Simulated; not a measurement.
## Electronic structure of BaP2Ir2 in real space

```
Ba P Ir
1.0
     3.93587    0.00000    0.00000
     0.00000    3.93587    0.00000
     0.00000    0.00000   12.51622
Ba P Ir
2 4 4
Direct
  0.00000 0.00000 0.00000
  0.50000 0.50000 0.50000
  0.50000 0.50000 0.14691
  0.00000 0.00000 0.64691
  0.00000 0.00000 0.35309
  0.50000 0.50000 0.85309
  0.50000 0.00000 0.25000
  0.00000 0.50000 0.75000
  0.00000 0.50000 0.25000
  0.50000 0.00000 0.75000
```

Space group I4/mmm; a cell that goes back to a database of computed crystals (as listed there, or changed since), not necessarily the ambient phase; computed without spin polarisation.

Theory: DFT PBEsol, scalar-relativistic, plane waves, PAW.

In a PAW calculation such maps are meaningful between the atoms, not at the nuclei.

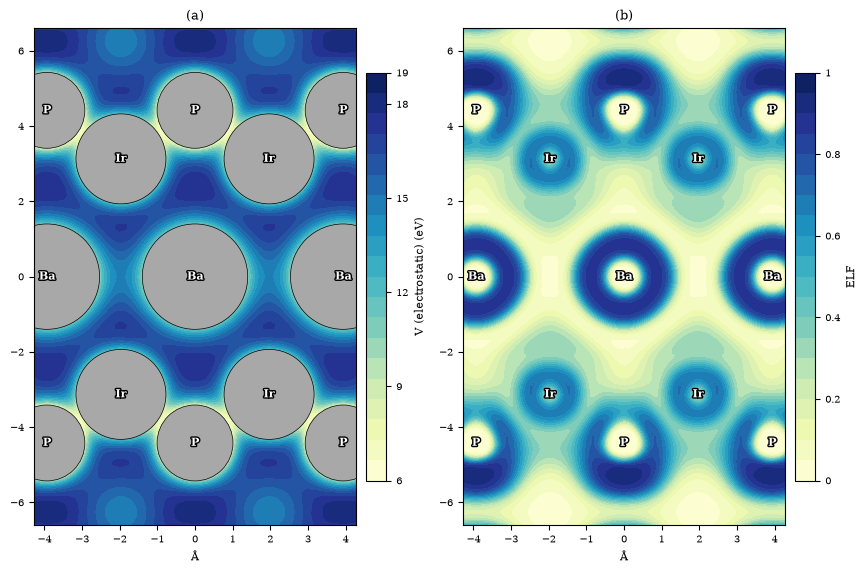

Figure 1. (a) electrostatic potential energy of an electron; (b) ELF on the (010) plane of the conventional cell. Grey discs cover the atomic cores in the potential map.

Interpret the plot.

Answer. The plane passes through Ba, P and Ir nuclei. P–Ir (2.35 Å): the ELF peaks at about 0.75 in the valence shell of P, 0.8 Å from its nucleus, and is about 0.45 at the midpoint. The features right at Ba and Ir lie inside the PAW spheres, where the map follows smoothed inner orbitals and isn't to be read closely. Outside the cores the potential energy rises away from the atoms and is highest about 1.8 Å from the nearest atoms; its zero is arbitrary.

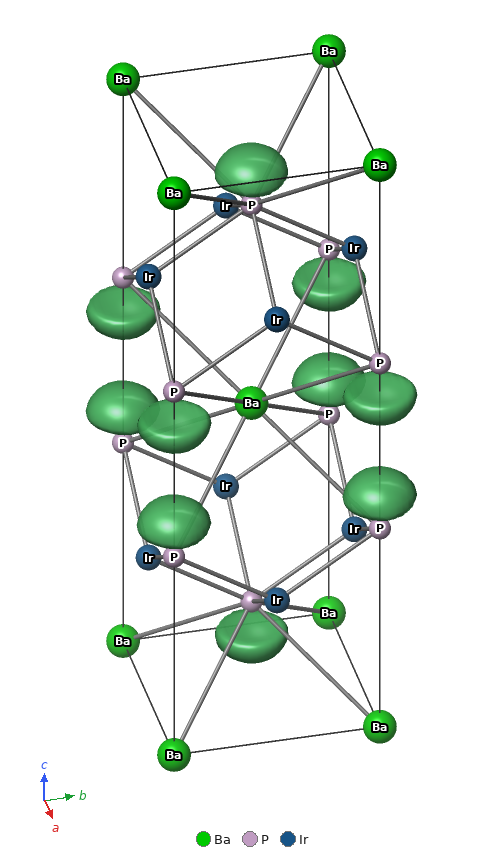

Figure 2. Isosurface of the ELF at 0.85 (green), seen at an oblique angle. Core shells and regions of very low density are left out. Sticks mark near contacts.

Where are the electrons localised?

Answer. The ELF exceeds this value in four lobes on P, pointing away from the bonds (lone pairs), counted in one cell of 10 atoms. Regions shared between cells count once. Profiles from the grid: Ba–P (3.34 Å): the ELF peaks at about 0.80 in the valence shell of P, 0.9 Å from its nucleus, and drops to about 0.10 between the two atoms; no localised pair shows between them.

Does the calculation make it a metal, or give it a gap?

Answer. It is metallic or semimetallic at this level of theory: no gap opens.

Timing: the PBEsol cell relaxation behind this (5 atoms in its input) took 2.6 min of wall time on 2 threads of Arm Neoverse V1, with a peak memory of 0.71 GiB. Command: `dft run input.yaml --threads 2 --pin off --max-ram 5120MiB --backend cpu --events-out ev --progress --plain --runs-dir out`. The host was shared, so the time is rough. The program was a development build.
